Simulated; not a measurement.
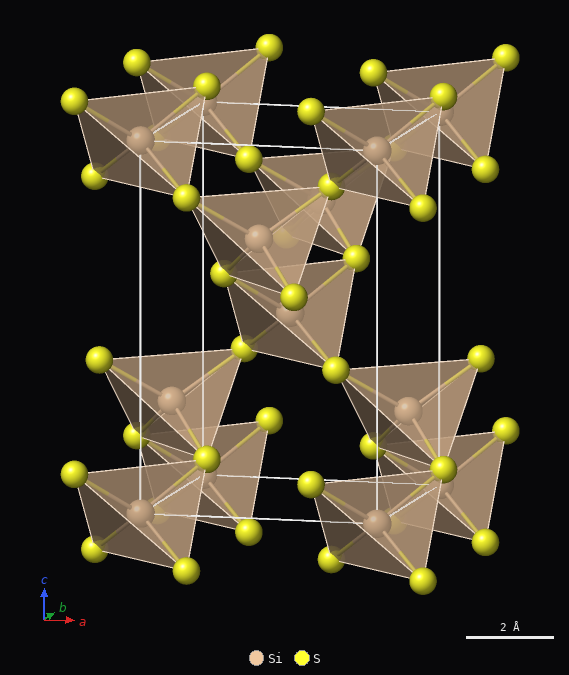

The structure above is drawn in polyhedral style and viewed slightly off an axis. Atoms at the boundary of the conventional unit cell (the box) are drawn once for each face, edge or corner they touch. Some atoms of the next cells are drawn as well. Cell: a = 5.65 Å, b = 5.65 Å, c = 8.73 Å, α = 90.00°, β = 90.00°, γ = 90.00°.

Provenance: a structure as deposited in the Crystallography Open Database. Earlier steps of the study, as a rule a relaxation of our own, may have changed the cell and positions, so they can lie some per cent off the listed ones. A calculation with the program used it as input.

> Give a description of the structure.

Formula: SiS₂. It belongs to space group I-42d (No. 122) and has a body-centred tetragonal lattice. It has 12 atoms to the cell (4 Si, 8 S). The polyhedra are SiS4 tetrahedra; they share corners. Each Si atom is coordinated by four S in a distorted tetrahedral arrangement at about 2.2 Å. Each S has two Si in a bent arrangement at about 2.2 Å. The bonds build a three-dimensional framework.

Setup: DFT PBE, scalar-relativistic, plane waves, PAW; an energy cutoff of 420 eV, k-points about 0.20 Å⁻¹ apart, Gaussian smearing of 0.05 eV, no spin polarisation.

> Predict the gap.

An insulator at this level, with a gap of 3.26 eV, indirect.

> What does a Bader analysis give?

Si +2.50 e; S -1.25 e.

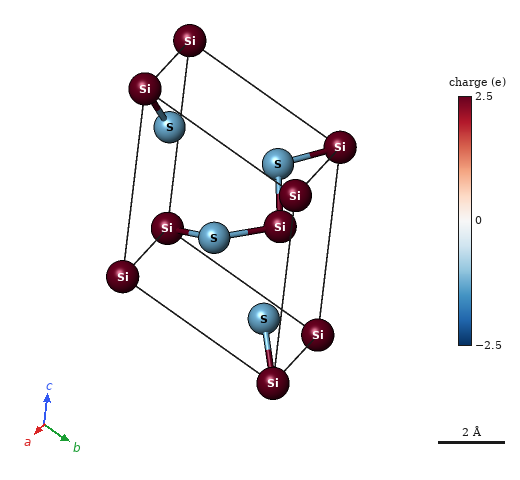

The atoms coloured by those charges. The run's cell of 6 atoms is drawn in a reduced setting, so axes and origin can differ from the first picture.

> Does the calculation find this structure at rest?

Yes. All forces vanish to within 0.01 eV/Å. The pressure is 0.0 GPa, close to zero.

Cost: the PBE single point behind this (6 atoms in its input) took 44 s of wall time on 4 threads of Arm Neoverse V1, with a peak memory of 0.72 GiB. Launch command: `dft run input.yaml --threads 4 --pin off --max-ram 7168MiB --backend cpu --events-out ev --progress --plain --runs-dir out`. The host was shared, so the time is rough. The program was a development build.
